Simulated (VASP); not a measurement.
AlCu: optical-spectrum calculation (part 2 of 3)

AlCu (Pm-3m, 2 atoms in the cell); Kohn-Sham DFT of a periodic cell, SCAN with D3, VASP PAW PBE potentials, minimal, no spin polarisation (VASP 6.6.1); cutoff 500 eV, 9×9×9 k-mesh, methfessel-paxton 2 of 0.2 eV. The structure derives from a Materials Project entry.

Geometry of the input (Å; fractional positions):
```
2.9975  0.0000  0.0000
0.0000  2.9975  0.0000
0.0000  0.0000  2.9975
Cu 0.5000  0.5000  0.5000
Al 0.0000  0.0000  0.0000
```

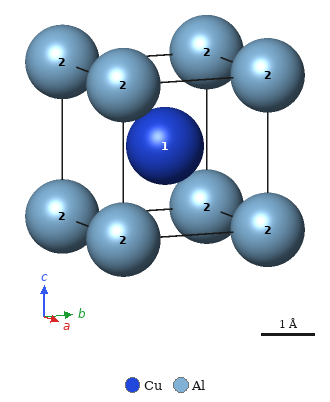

The structure as given in the input (spheres-only view of the cell of the calculation, seen slightly off an axis; atoms are numbered from 1 in the order of the input).

### Parts of OUTCAR, continued
```
 -----------------------------------------------------------------------------
  energy-cutoff  :      500.00
  volume of cell :       26.93
      direct lattice vectors                 reciprocal lattice vectors
     2.997509000  0.000000000  0.000000000     0.333610341  0.000000000  0.000000000
     0.000000000  2.997509000  0.000000000     0.000000000  0.333610341  0.000000000
     0.000000000  0.000000000  2.997509000     0.000000000  0.000000000  0.333610341

 POSITION                                       TOTAL-FORCE (eV/Angst)
 -----------------------------------------------------------------------------------
      1.49875      1.49875      1.49875         0.000000      0.000000      0.000000
      0.00000      0.00000      0.00000         0.000000      0.000000      0.000000
 -----------------------------------------------------------------------------------
    total drift:                                0.000000     -0.000000     -0.000000

  FREE ENERGIE OF THE ION-ELECTRON SYSTEM (eV)
  ---------------------------------------------------
  free  energy   TOTEN  =       -23.6210749914 eV

  energy  without entropy=      -23.6201612719  energy(sigma->0) =      -23.62084656

 electrical conductivity sigma (Mega S m-1) (frequency dependency in vasprun.xml)
  --------------------------------------------------------------------------------------
       0.132      -0.000       0.000
       0.000       0.132      -0.000
       0.000      -0.000       0.132

  frequency dependent IMAGINARY DIELECTRIC FUNCTION (independent particle, no local field effects) density-density
     E(ev)      X         Y         Z        XY        YZ        ZX
  --------------------------------------------------------------------------------------------------------------
     0.00000     0.00000     0.00000     0.00000     0.00000     0.00000     0.00000
     1.03223   113.75121   113.75121   113.75121    -0.00000    -0.00000    -0.00000
     2.06446    12.89459    12.89459    12.89459    -0.00000    -0.00000    -0.00000
     3.09669     5.88977     5.88977     5.88977    -0.00000    -0.00000    -0.00000
     4.12893     5.33739     5.33739     5.33739     0.00000    -0.00000     0.00000
     5.16116     4.00985     4.00985     4.00985     0.00000    -0.00000    -0.00000
     6.19339     4.85943     4.85943     4.85943    -0.00000     0.00000    -0.00000
     7.22562     2.87937     2.87937     2.87937     0.00000     0.00000     0.00000
     8.25785     2.16873     2.16873     2.16873    -0.00000    -0.00000    -0.00000
     9.29008     2.05990     2.05990     2.05990    -0.00000    -0.00000    -0.00000
    10.32231     1.08263     1.08263     1.08263     0.00000    -0.00000     0.00000
    11.35454     1.25368     1.25368     1.25368     0.00000     0.00000     0.00000
    12.38678     0.99468     0.99468     0.99468     0.00000     0.00000     0.00000
    13.41901     0.66890     0.66890     0.66890     0.00000    -0.00000     0.00000
    14.45124     0.59170     0.59170     0.59170    -0.00000    -0.00000     0.00000
    15.48347     0.45044     0.45044     0.45044    -0.00000    -0.00000     0.00000
    16.51570     0.53197     0.53197     0.53197     0.00000    -0.00000     0.00000
    17.54793     0.41701     0.41701     0.41701    -0.00000     0.00000     0.00000
    18.58016     0.38525     0.38525     0.38525    -0.00000     0.00000    -0.00000
    19.61240     0.42474     0.42474     0.42474     0.00000     0.00000     0.00000
    20.64463     0.27772     0.27772     0.27772    -0.00000     0.00000    -0.00000
    21.67686     0.25722     0.25722     0.25722    -0.00000     0.00000    -0.00000
    22.70909     0.22824     0.22824     0.22824     0.00000     0.00000    -0.00000
    23.74132     0.18366     0.18366     0.18366     0.00000     0.00000    -0.00000
    24.77355     0.16478     0.16478     0.16478    -0.00000    -0.00000    -0.00000
    25.80578     0.16737     0.16737     0.16737     0.00000     0.00000    -0.00000
    26.83802     0.19764     0.19764     0.19764     0.00000    -0.00000     0.00000
    27.87025     0.18619     0.18619     0.18619     0.00000     0.00000     0.00000
    28.90248     0.22288     0.22288     0.22288     0.00000    -0.00000     0.00000
    29.93471     0.16256     0.16256     0.16256    -0.00000    -0.00000     0.00000
    30.96694     0.16827     0.16827     0.16827    -0.00000    -0.00000    -0.00000
    31.99917     0.17233     0.17233     0.17233    -0.00000    -0.00000    -0.00000
    33.03140     0.17059     0.17059     0.17059     0.00000    -0.00000     0.00000
    34.06363     0.16387     0.16387     0.16387    -0.00000    -0.00000    -0.00000
    35.09587     0.17134     0.17134     0.17134     0.00000    -0.00000     0.00000
    36.12810     0.16337     0.16337     0.16337     0.00000    -0.00000     0.00000
    37.16033     0.13679     0.13679     0.13679    -0.00000    -0.00000    -0.00000
    38.19256     0.22091     0.22091     0.22091    -0.00000     0.00000    -0.00000
    39.22479     0.18126     0.18126     0.18126     0.00000     0.00000     0.00000
    40.25702     0.15048     0.15048     0.15048     0.00000     0.00000     0.00000
    41.28925     0.15623     0.15623     0.15623     0.00000    -0.00000     0.00000
    42.32149     0.12966     0.12966     0.12966    -0.00000    -0.00000     0.00000
    43.35372     0.15146     0.15146     0.15146    -0.00000     0.00000    -0.00000
    44.38595     0.15573     0.15573     0.15573     0.00000     0.00000    -0.00000
    45.41818     0.07423     0.07423     0.07423     0.00000     0.00000     0.00000
    46.45041     0.10266     0.10266     0.10266    -0.00000    -0.00000     0.00000
    47.48264     0.12196     0.12196     0.12196     0.00000     0.00000     0.00000
    48.51487     0.10397     0.10397     0.10397    -0.00000    -0.00000     0.00000
    49.54710     0.11547     0.11547     0.11547    -0.00000    -0.00000     0.00000
    50.57934     0.13112     0.13112     0.13112     0.00000     0.00000    -0.00000
    51.61157     0.13939     0.13939     0.13939     0.00000     0.00000    -0.00000
    52.64380     0.09806     0.09806     0.09806    -0.00000    -0.00000     0.00000
    53.67603     0.09314     0.09314     0.09314     0.00000     0.00000     0.00000
    54.70826     0.10781     0.10781     0.10781     0.00000     0.00000     0.00000
    55.74049     0.13934     0.13934     0.13934     0.00000     0.00000    -0.00000
    56.77272     0.13926     0.13926     0.13926     0.00000     0.00000    -0.00000
    57.80496     0.07180     0.07180     0.07180    -0.00000    -0.00000     0.00000
    58.83719     0.06573     0.06573     0.06573     0.00000     0.00000    -0.00000
    59.86942     0.09207     0.09207     0.09207     0.00000     0.00000     0.00000
    60.90165     0.10153     0.10153     0.10153     0.00000     0.00000    -0.00000
    61.93388     0.07850     0.07850     0.07850     0.00000     0.00000     0.00000
    62.96611     0.07960     0.07960     0.07960    -0.00000    -0.00000     0.00000
    63.99834     0.06242     0.06242     0.06242    -0.00000    -0.00000    -0.00000
    65.03057     0.07657     0.07657     0.07657     0.00000    -0.00000     0.00000
    66.06281     0.07144     0.07144     0.07144    -0.00000    -0.00000     0.00000
    67.09504     0.05248     0.05248     0.05248    -0.00000    -0.00000    -0.00000
    68.12727     0.05276     0.05276     0.05276     0.00000     0.00000     0.00000
    69.15950     0.05490     0.05490     0.05490     0.00000     0.00000     0.00000
    70.19173     0.06332     0.06332     0.06332     0.00000     0.00000    -0.00000
    71.22396     0.05091     0.05091     0.05091     0.00000     0.00000     0.00000
    72.25619     0.06488     0.06488     0.06488     0.00000     0.00000     0.00000
    73.28843     0.06019     0.06019     0.06019    -0.00000    -0.00000    -0.00000
    74.32066     0.04592     0.04592     0.04592     0.00000    -0.00000    -0.00000
    75.35289     0.03773     0.03773     0.03773    -0.00000    -0.00000    -0.00000
    76.38512     0.02865     0.02865     0.02865     0.00000    -0.00000     0.00000
    77.41735     0.00559     0.00559     0.00559    -0.00000     0.00000    -0.00000
    78.44958     0.00311     0.00311     0.00311    -0.00000    -0.00000    -0.00000
    79.48181     0.00134     0.00134     0.00134     0.00000     0.00000     0.00000
    80.51405     0.00081     0.00081     0.00081     0.00000     0.00000    -0.00000
    81.54628     0.00056     0.00056     0.00056    -0.00000    -0.00000    -0.00000
    82.57851     0.00054     0.00054     0.00054     0.00000     0.00000     0.00000
    83.61074     0.00041     0.00041     0.00041     0.00000    -0.00000    -0.00000
    84.64297     0.00034     0.00034     0.00034     0.00000    -0.00000    -0.00000
    85.67520     0.00031     0.00031     0.00031     0.00000    -0.00000    -0.00000
    86.70743     0.00028     0.00028     0.00028     0.00000    -0.00000    -0.00000
    87.73966     0.00026     0.00026     0.00026     0.00000    -0.00000    -0.00000
    88.77190     0.00024     0.00024     0.00024     0.00000    -0.00000    -0.00000
    89.80413     0.00022     0.00022     0.00022     0.00000    -0.00000    -0.00000
    90.83636     0.00021     0.00021     0.00021     0.00000    -0.00000    -0.00000
    91.86859     0.00020     0.00020     0.00020     0.00000    -0.00000    -0.00000
    92.90082     0.00019     0.00019     0.00019     0.00000    -0.00000    -0.00000
    93.93305     0.00018     0.00018     0.00018     0.00000    -0.00000    -0.00000
    94.96528     0.00017     0.00017     0.00017     0.00000    -0.00000    -0.00000
    95.99752     0.00016     0.00016     0.00016     0.00000    -0.00000    -0.00000
    97.02975     0.00015     0.00015     0.00015     0.00000    -0.00000    -0.00000
    98.06198     0.00014     0.00014     0.00014     0.00000    -0.00000    -0.00000
    99.09421     0.00014     0.00014     0.00014     0.00000    -0.00000    -0.00000
   100.12644     0.00013     0.00013     0.00013     0.00000    -0.00000    -0.00000
   101.15867     0.00012     0.00012     0.00012     0.00000    -0.00000    -0.00000
   102.19090     0.00012     0.00012     0.00012     0.00000    -0.00000    -0.00000

  frequency dependent      REAL DIELECTRIC FUNCTION (independent particle, no local field effects) density-density
     E(ev)        X           Y           Z          XY          YZ          ZX
  --------------------------------------------------------------------------------------------------------------
     0.00000    60.61008    60.61008    60.61008    -0.00000    -0.00000    -0.00000
     1.03223   120.50968   120.50968   120.50968    -0.00000    -0.00000    -0.00000
     2.06446   -34.52113   -34.52113   -34.52113     0.00000     0.00000     0.00000
     3.09669    -2.55392    -2.55392    -2.55392     0.00000     0.00000     0.00000
     4.12893    -3.58963    -3.58963    -3.58963     0.00000    -0.00000     0.00000
     5.16116    -0.88983    -0.88983    -0.88983    -0.00000    -0.00000     0.00000
     6.19339    -0.92538    -0.92538    -0.92538     0.00000     0.00000     0.00000
     7.22562    -2.61238    -2.61238    -2.61238     0.00000     0.00000     0.00000
     8.25785    -1.18393    -1.18393    -1.18393     0.00000     0.00000    -0.00000
     9.29008    -1.31028    -1.31028    -1.31028     0.00000    -0.00000     0.00000
    10.32231    -1.12786    -1.12786    -1.12786     0.00000     0.00000     0.00000
    11.35454    -0.74201    -0.74201    -0.74201     0.00000     0.00000     0.00000
    12.38678    -0.48392    -0.48392    -0.48392    -0.00000    -0.00000     0.00000
    13.41901    -0.17952    -0.17952    -0.17952    -0.00000     0.00000     0.00000
    14.45124     0.02557     0.02557     0.02557     0.00000     0.00000     0.00000
    15.48347     0.23215     0.23215     0.23215     0.00000     0.00000     0.00000
    16.51570     0.21110     0.21110     0.21110    -0.00000     0.00000     0.00000
    17.54793     0.23364     0.23364     0.23364     0.00000     0.00000     0.00000
    18.58016     0.27826     0.27826     0.27826     0.00000     0.00000     0.00000
    19.61240     0.46397     0.46397     0.46397     0.00000     0.00000     0.00000
    20.64463     0.40486     0.40486     0.40486     0.00000     0.00000     0.00000
    21.67686     0.50563     0.50563     0.50563     0.00000     0.00000     0.00000
    22.70909     0.53575     0.53575     0.53575     0.00000     0.00000     0.00000
    23.74132     0.58494     0.58494     0.58494     0.00000     0.00000     0.00000
    24.77355     0.59214     0.59214     0.59214     0.00000    -0.00000     0.00000
    25.80578     0.70874     0.70874     0.70874     0.00000     0.00000     0.00000
    26.83802     0.66583     0.66583     0.66583    -0.00000    -0.00000     0.00000
    27.87025     0.74694     0.74694     0.74694     0.00000     0.00000     0.00000
    28.90248     0.71035     0.71035     0.71035     0.00000     0.00000     0.00000
    29.93471     0.69880     0.69880     0.69880     0.00000     0.00000     0.00000
    30.96694     0.75110     0.75110     0.75110     0.00000     0.00000     0.00000
    31.99917     0.79621     0.79621     0.79621    -0.00000     0.00000     0.00000
    33.03140     0.83376     0.83376     0.83376     0.00000     0.00000     0.00000
    34.06363     0.75446     0.75446     0.75446    -0.00000     0.00000    -0.00000
    35.09587     0.81156     0.81156     0.81156     0.00000     0.00000     0.00000
    36.12810     0.84247     0.84247     0.84247     0.00000     0.00000     0.00000
    37.16033     0.77976     0.77976     0.77976     0.00000     0.00000     0.00000
    38.19256     0.84102     0.84102     0.84102     0.00000     0.00000     0.00000
    39.22479     0.84707     0.84707     0.84707     0.00000     0.00000     0.00000
    40.25702     0.80948     0.80948     0.80948     0.00000     0.00000     0.00000
    41.28925     0.82142     0.82142     0.82142     0.00000     0.00000     0.00000
    42.32149     0.80675     0.80675     0.80675     0.00000     0.00000     0.00000
    43.35372     0.82176     0.82176     0.82176     0.00000     0.00000     0.00000
    44.38595     0.86772     0.86772     0.86772     0.00000     0.00000     0.00000
    45.41818     0.81906     0.81906     0.81906     0.00000    -0.00000    -0.00000
    46.45041     0.85870     0.85870     0.85870     0.00000     0.00000     0.00000
    47.48264     0.89195     0.89195     0.89195     0.00000     0.00000     0.00000
    48.51487     0.87385     0.87385     0.87385    -0.00000     0.00000     0.00000
    49.54710     0.90384     0.90384     0.90384     0.00000    -0.00000     0.00000
    50.57934     0.90127     0.90127     0.90127     0.00000     0.00000     0.00000
    51.61157     0.86146     0.86146     0.86146    -0.00000     0.00000     0.00000
    52.64380     0.86306     0.86306     0.86306     0.00000     0.00000     0.00000
    53.67603     0.87306     0.87306     0.87306    -0.00000     0.00000     0.00000
    54.70826     0.87551     0.87551     0.87551     0.00000     0.00000    -0.00000
    55.74049     0.90891     0.90891     0.90891     0.00000     0.00000    -0.00000
    56.77272     0.86603     0.86603     0.86603    -0.00000    -0.00000     0.00000
    57.80496     0.84074     0.84074     0.84074     0.00000     0.00000     0.00000
    58.83719     0.86766     0.86766     0.86766    -0.00000    -0.00000     0.00000
    59.86942     0.87320     0.87320     0.87320     0.00000    -0.00000     0.00000
    60.90165     0.85764     0.85764     0.85764     0.00000    -0.00000     0.00000
    61.93388     0.85132     0.85132     0.85132     0.00000    -0.00000     0.00000
    62.96611     0.84951     0.84951     0.84951     0.00000     0.00000     0.00000
    63.99834     0.86522     0.86522     0.86522     0.00000     0.00000    -0.00000
    65.03057     0.88870     0.88870     0.88870     0.00000     0.00000     0.00000
    66.06281     0.88554     0.88554     0.88554    -0.00000     0.00000     0.00000
    67.09504     0.88555     0.88555     0.88555     0.00000     0.00000     0.00000
    68.12727     0.88030     0.88030     0.88030     0.00000     0.00000     0.00000
    69.15950     0.88161     0.88161     0.88161     0.00000     0.00000     0.00000
    70.19173     0.88256     0.88256     0.88256     0.00000     0.00000     0.00000
    71.22396     0.89743     0.89743     0.89743     0.00000    -0.00000     0.00000
    72.25619     0.89137     0.89137     0.89137     0.00000     0.00000     0.00000
    73.28843     0.86909     0.86909     0.86909    -0.00000    -0.00000    -0.00000
    74.32066     0.85365     0.85365     0.85365    -0.00000    -0.00000     0.00000
    75.35289     0.87109     0.87109     0.87109     0.00000     0.00000     0.00000
    76.38512     0.84689     0.84689     0.84689     0.00000     0.00000     0.00000
    77.41735     0.86723     0.86723     0.86723     0.00000     0.00000     0.00000
    78.44958     0.88159     0.88159     0.88159     0.00000     0.00000     0.00000
    79.48181     0.89035     0.89035     0.89035     0.00000     0.00000     0.00000
    80.51405     0.89736     0.89736     0.89736     0.00000     0.00000     0.00000
    81.54628     0.90361     0.90361     0.90361     0.00000     0.00000     0.00000
    82.57851     0.90832     0.90832     0.90832     0.00000     0.00000     0.00000
    83.61074     0.91261     0.91261     0.91261     0.00000     0.00000     0.00000
    84.64297     0.91635     0.91635     0.91635     0.00000     0.00000     0.00000
    85.67520     0.91971     0.91971     0.91971     0.00000     0.00000     0.00000
    86.70743     0.92276     0.92276     0.92276     0.00000     0.00000     0.00000
    87.73966     0.92555     0.92555     0.92555     0.00000     0.00000     0.00000
    88.77190     0.92813     0.92813     0.92813     0.00000     0.00000     0.00000
    89.80413     0.93053     0.93053     0.93053     0.00000     0.00000     0.00000
    90.83636     0.93277     0.93277     0.93277     0.00000     0.00000     0.00000
    91.86859     0.93486     0.93486     0.93486     0.00000     0.00000     0.00000
    92.90082     0.93683     0.93683     0.93683     0.00000     0.00000     0.00000
    93.93305     0.93869     0.93869     0.93869     0.00000     0.00000     0.00000
    94.96528     0.94045     0.94045     0.94045     0.00000     0.00000     0.00000
    95.99752     0.94212     0.94212     0.94212     0.00000     0.00000     0.00000
    97.02975     0.94370     0.94370     0.94370     0.00000     0.00000     0.00000
    98.06198     0.94521     0.94521     0.94521     0.00000     0.00000     0.00000
    99.09421     0.94664     0.94664     0.94664     0.00000     0.00000     0.00000
   100.12644     0.94801     0.94801     0.94801     0.00000     0.00000     0.00000
   101.15867     0.94932     0.94932     0.94932     0.00000     0.00000     0.00000
   102.19090     0.95057     0.95057     0.95057     0.00000     0.00000     0.00000
```

Run time: the VASP run behind this (2 atoms in its input) took 1.8 min on one MPI rank of Intel Xeon Platinum 8375C (Ice Lake). Launch command: `mpirun -np 1 vasp_std > vasp.out`. The host was shared with other jobs.
